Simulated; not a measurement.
# Single-point calculation of ZrO

ZrO (P4/nmm, 4 atoms in the cell), computed with DFT PBEsol, scalar-relativistic, plane waves, PAW, no spin polarisation.

The structure was made by swapping elements on the sites of another compound; it need not be a known phase. It belongs to a series of runs on one base structure; here: Sn -> Zr on all its sites. Figures and captions count atoms from 1; the log counts them from 0 in places.

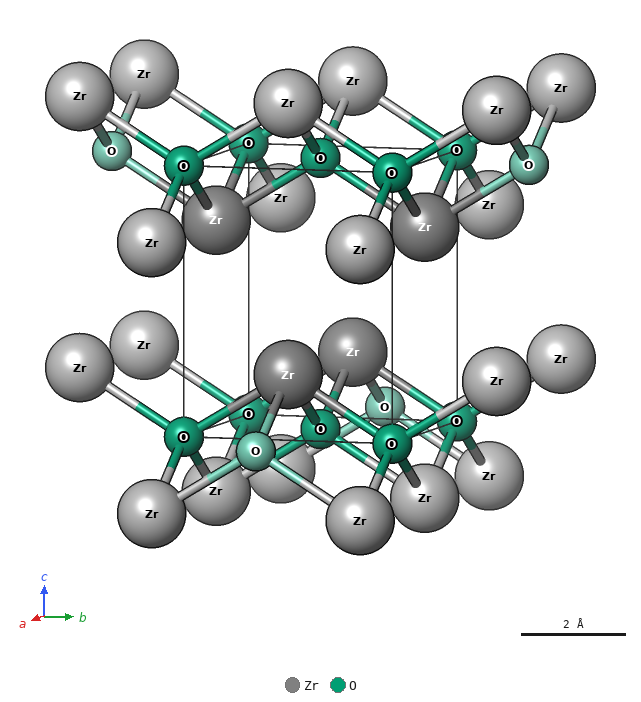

The structure (ball-and-stick view of the cell of the calculation, seen slightly off an axis; neighbours outside the cell are drawn fainter). Near neighbours in the crystal (not all of them lie inside the picture): Zr has 4 O at 2.47 Å; O has 4 Zr at 2.47 Å.

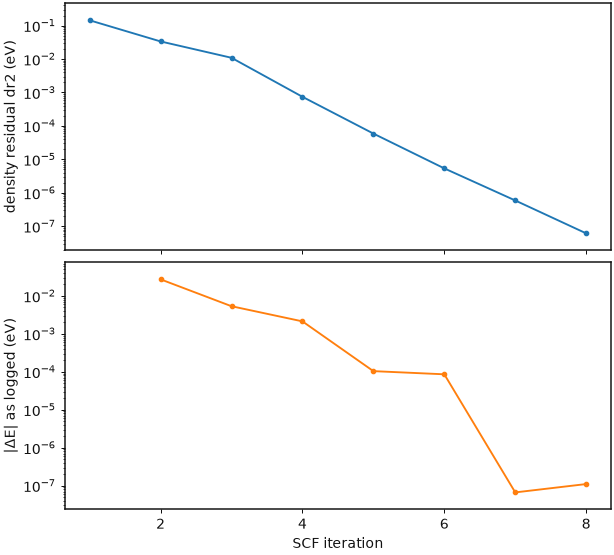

Convergence of the self-consistent field: density residual dr2 and size of the energy change against the SCF iteration. The residual falls at every step.

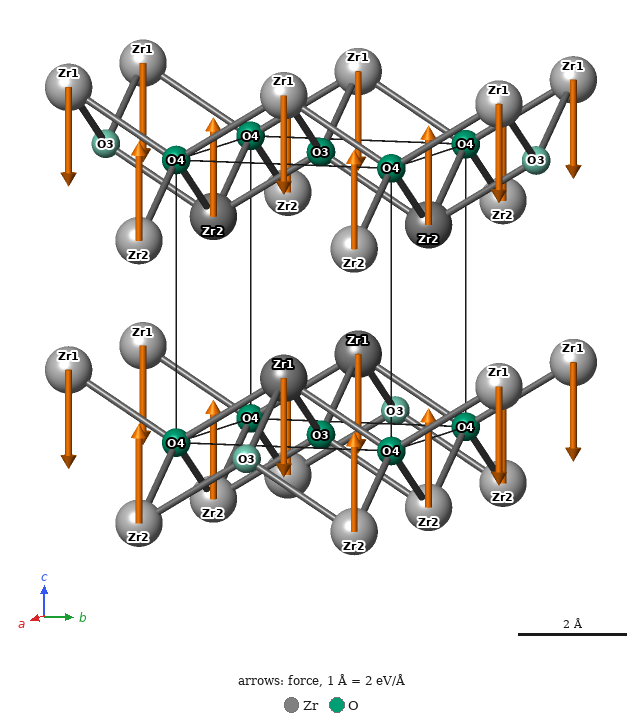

Forces on the atoms as orange arrows (ball-and-stick view of the cell of the calculation, seen slightly off an axis; neighbours outside the cell are drawn fainter; atoms are numbered from 1 in the order of the input). The largest act on Zr1, Zr2 (3.72 eV/Å). The geometry is not a stationary point of this energy.

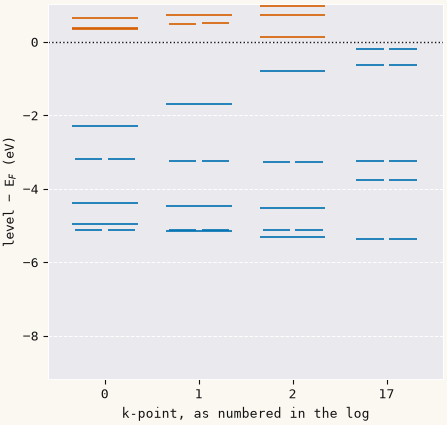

Kohn–Sham levels near the Fermi level (dotted) at the few k-points that the log prints; levels within 0.02 eV of each other stand side by side. The system is metallic on the full mesh.

The input that produced these results follows, with the program's output.

**Input file**
```yaml
crystal:
  lattice:
    - [4.229319173, 0.0, 0.0]
    - [0.0, 4.229319173, 0.0]
    - [0.0, 0.0, 5.283108072]
  atoms:
    - { symbol: Zr, position: [0.0, 0.5, 0.2423994222] }
    - { symbol: Zr, position: [0.5, 0.0, 0.7576005778] }
    - { symbol: O, position: [0.5, 0.5, 0.0] }
    - { symbol: O, position: [0.0, 0.0, 0.0] }
basis:
  ecutwfc: 420
kpoints:
  mp_grid: { grid: [4, 4, 4] }
hamiltonian:
  xc: pbesol
scf:
  occupations: { method: gaussian, width: 0.1 }
output:
  forces: true
  stress: true
  eigenvalues: true
```

Launched with:
```bash
dft run input.yaml --threads 1 --pin off --max-ram 2560MiB --backend cpu --events-out ev --progress --plain --runs-dir out
```

**What the program printed**
```
Engine: dft, x86_64-unknown-linux-gnu
Pseudopotentials: kind: paw
Pseudopotential: Zr, paw, valence charge 12, recommended cutoff 420 eV (normal), Zr.paw
Pseudopotential: O, paw, valence charge 6, recommended cutoff 420 eV (normal), O.paw
Functional definition: PBEsol
  exchange = pbesol_x
  correlation = pbesol_c
Crystal: 4 atoms, lattice volume = 94.500 Å³
Basis set: ecut = 420 eV, 1805 PW (Γ), exchange–correlation on 60×60×72 points (8 copies of the dense FFT grid, shifted against one another)
Bands: 22, of which v1, the nominal top of the filled ones, is band 18 counted from 1 (17 counted from 0)
Symmetry: 16 space group operations
Space group: P4/nmm (ITA 129), of the structure as read, at distance tolerance 4.6e-5 Å
k-points: 18 of 64
Non-local potential: Zr, projectors of the file, l = 0: 3, l = 1: 2, l = 2: 2, l = 3: 2
Non-local potential: O, projectors of the file, l = 0: 2, l = 1: 2, l = 2: 1
PAW form: soft (Blöchl's): semilocal exchange-correlation on the pseudo side does not see the compensation charge
PAW frozen core: Zr, regenerated for the run's functional, and the local potential with it (the file was generated under x = pbe(κ = 0.804, μ = 0.2195149727645171), c = pbe(β = 0.06672455060314922))
PAW frozen core: O, regenerated for the run's functional, and the local potential with it (the file was generated under x = pbe(κ = 0.804, μ = 0.2195149727645171), c = pbe(β = 0.06672455060314922))
PAW one-centre angular grid: Zr, 590 points (default); XC on 64 Gauss nodes
PAW one-centre angular grid: O, 110 points (default); XC on 64 Gauss nodes
Initial density: superposition of atomic densities (neutral atoms: chi_scale 0, normalization atom), corrected by the library's trained network
Initial wavefunctions: pseudopotential atomic-orbital guess
Functional: x = pbesol(κ = 0.804, μ = 0.12345679012345678), c = pbesol(β = 0.046)
SCF iter   1: F=—  HF=-9378.929157 eV  |F-HF|=—  |Δ(HF+E_count)|=         —  Δρ=1.23e-2  dr2=1.44e-1  ethr=1.77e-3  ⟨swp⟩=4.1  Hψ=1492  notcnv=0
preconditioner: auto → Kerker (q_TF=auto, 2.323 Å⁻¹)  [metal: Δε(μ)=0.066 eV  Ē_g=4.121 eV  σ=0.100 eV  W_gap=0.34  n_scr=18 (ndim 8)  ℏωp=15.3 eV  f_vac=0.001  D(μ)=3.35/eV (n_scr^D=28)]
SCF iter   2: F=—  HF=-9378.901900 eV  |F-HF|=—  |Δ(HF+E_count)|=   2.73e-2  Δρ=5.05e-3  dr2=3.36e-2  ethr=3.99e-4  ⟨swp⟩=2.0  Hψ=698  notcnv=0
SCF iter   3: F=—  HF=-9378.896556 eV  |F-HF|=—  |Δ(HF+E_count)|=   5.34e-3  Δρ=2.75e-3  dr2=1.09e-2  ethr=9.34e-5  ⟨swp⟩=2.0  Hψ=532  notcnv=0
SCF iter   4: F=—  HF=-9378.894426 eV  |F-HF|=—  |Δ(HF+E_count)|=   2.13e-3  Δρ=7.04e-4  dr2=7.43e-4  ethr=3.02e-5  ⟨swp⟩=2.7  Hψ=671  notcnv=0
SCF iter   5: F=—  HF=-9378.894529 eV  |F-HF|=—  |Δ(HF+E_count)|=   1.04e-4  Δρ=1.93e-4  dr2=5.91e-5  ethr=2.07e-6  ⟨swp⟩=1.9  Hψ=456  notcnv=0
SCF iter   6: F=—  HF=-9378.894443 eV  |F-HF|=—  |Δ(HF+E_count)|=   8.58e-5  Δρ=5.57e-5  dr2=5.38e-6  ethr=1.64e-7  ⟨swp⟩=2.7  Hψ=638  notcnv=0
SCF iter   7: F=—  HF=-9378.894443 eV  |F-HF|=—  |Δ(HF+E_count)|=   6.63e-8  Δρ=1.44e-5  dr2=5.91e-7  ethr=1.49e-8  ⟨swp⟩=2.7  Hψ=610  notcnv=0
SCF iter   8: F=-9378.894443 eV  HF=-9378.894443 eV  |F-HF|=3.65e-8  |Δ(HF+E_count)|=   1.10e-7  Δρ=5.57e-6  dr2=6.14e-8  ethr=2.78e-10  ⟨swp⟩=4.4  Hψ=1306  notcnv=0
SCF 1 converged in 8 iterations: F = -9378.894443 eV  dr2 = 6.14e-8
  greatest PAW one-centre occupation: 0.996 electrons in one spin orbital (limit 2), on the Zr atom at site 1 (counted from 0), in its partial waves of l = 0
SCF converged after 8 iterations
Free energy (F): -9378.894443 eV
Harris-Foulkes:  -9378.894443 eV  (|F-HF|=3.65e-8)
Internal energy: -9378.877893 eV  (E = F + TS)
E sigma→0 (E₀):  -9378.886168 eV
Entropy (-TS):   -0.016550 eV (-4.138 meV/atom)
Fermi energy:    7.220555 eV
--- Per-component energies (eV) ---
  E_band       = -414.977187
  E_kinetic    = 980.712860
  E_local      = -2677.955301  (includes V_loc(G=0)·N_el)
  E_nonlocal   = 255.886991
  E_hartree    = 903.790766
  E_xc         = -454.608317
  E_vxc        = -551.623140  (∫ρ·V_xc dr)
  E_paw        = -6100.807096  (= ΣΔE_a)
  E_vpaw       = -229.580564  (= ΣTr[D̂ρ^β])
  E_aug_tail   = 0.004754  (compensation charges beyond the density's cutoff)
  E_ewald      = -2286.304566
  E_core_change = 0.402017  (= ΣΔE_core)
  E_smearing   = -0.016550  (= −TS)
  E_closure    = -0.000000  (closes the sum)
  Σ components = -9378.894443   (vs F -9378.894443, Δ=0.00e0)
--- Forces (eV/Å), atoms counted from 1 ---
  atom   1  Zr     0.00000000     0.00000000    -3.71692396
  atom   2  Zr     0.00000000     0.00000000     3.71692396
  atom   3  O      0.00000000     0.00000000    -0.00000000
  atom   4  O      0.00000000     0.00000000     0.00000000
  max |Σ_I F_I| component: 4.44e-16 eV/Å
--- Stress (GPa, compression-positive) ---
      -33.442478       0.000000       0.000000
        0.000000     -33.442478       0.000000
        0.000000       0.000000     -23.001110
  P = ⅓ Tr σ = -29.9620 GPa (-299.620 kbar)
--- Band table (eV; the first three rows and the last of 18) ---
  k-point 0: bands = ["-43.6528", "-43.6430", "-21.5798", "-21.5798", "-21.5346", "-21.5346", "-21.5073", "-21.4012", "-11.0859", "-10.6045", "2.1041", "2.1041", "2.2552", "2.8489", "4.0311", "4.0311", "4.9401", "7.5789", "7.6119", "7.8774", "8.3215", "8.5389"]
  k-point 1: bands = ["-43.6515", "-43.6443", "-21.5739", "-21.5739", "-21.5405", "-21.5405", "-21.4962", "-21.4140", "-11.0796", "-10.6035", "2.0675", "2.1014", "2.1014", "2.7691", "3.9939", "3.9939", "5.5393", "7.7191", "7.7339", "7.9461", "8.4609", "8.4957"]
  k-point 2: bands = ["-43.6495", "-43.6463", "-21.5642", "-21.5642", "-21.5502", "-21.5502", "-21.4796", "-21.4323", "-11.0733", "-10.6025", "1.9133", "2.0985", "2.0985", "2.6937", "3.9576", "3.9576", "6.4350", "7.3522", "7.9656", "8.1941", "8.4681", "8.4681"]
  k-point 17: bands = ["-43.6457", "-43.6457", "-21.6241", "-21.6241", "-21.5720", "-21.5720", "-21.4399", "-21.4399", "-10.7225", "-10.7225", "1.8500", "1.8500", "3.4582", "3.4582", "3.9720", "3.9720", "6.6068", "6.6068", "7.0433", "7.0433", "8.3028", "8.3028"]
```

**Key numbers**

```tsv
quantity	value
outcome	converged
space group (tolerance 0.01 Å)	P4/nmm (129)
electrons treated	36
free energy	−9378.8944 eV
Fermi energy	7.221 eV
gap on the k-point mesh	none (metallic)
pressure	−29.96 GPa
largest force (length of the vector)	3.717 eV/Å
hardware	1 thread of Intel Xeon @ 2.50GHz (Skylake/Cascade Lake), 192 GiB of memory available, shared host
wall time	3.4 s
peak memory	0.4 GiB
```

**Remarks**

The cell is under a tension of 30 GPa at this level, so it is not at its volume of zero pressure.
